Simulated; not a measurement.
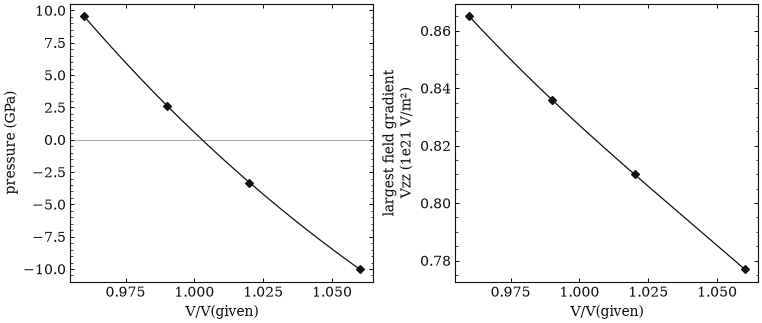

Method: periodic Kohn-Sham DFT of a crystal at fixed atoms, scaled to the stated factor times the given cell; pressure positive in compression. Level: PBEsol.

```csv
setting,value
method,frozen-core PAW
relativity,scalar
k mesh,11×11×6
occupations,Fermi–Dirac
smearing width,0.02 eV
wave cutoff,420 eV
PAW set,soft_2
```

Cell as given: a = 3.111 Å, b = 3.111 Å, c = 4.978 Å, α = 90.00°, β = 90.00°, γ = 120.00°; 4 atoms.

Caption: Pressure and largest field gradient Vzz against V/V(given) for AlN, space group P6_3mc (No. 186).

V(given) is 10.43 Å³/atom.

The pressure falls from 9.5 GPa at V/V(given) 0.96 to −10.0 GPa at 1.06, and changes sign near 1.00. The largest field gradient Vzz falls from 0.865 1e21 V/m² at V/V(given) 0.96 to 0.777 1e21 V/m² at 1.06.

Limits of the calculation: PAW files made with PBE; the atomic fractions, and in a volume scan the shape, are frozen while scaling, which makes layered, chain and framework solids too stiff.

Run times: 4 timed runs behind this (inputs of 4 atoms) needed 4.8 to 5.2 s of wall time each, on one thread of Arm Neoverse V2. The hosts were shared, so the times are rough. The program was a development build.
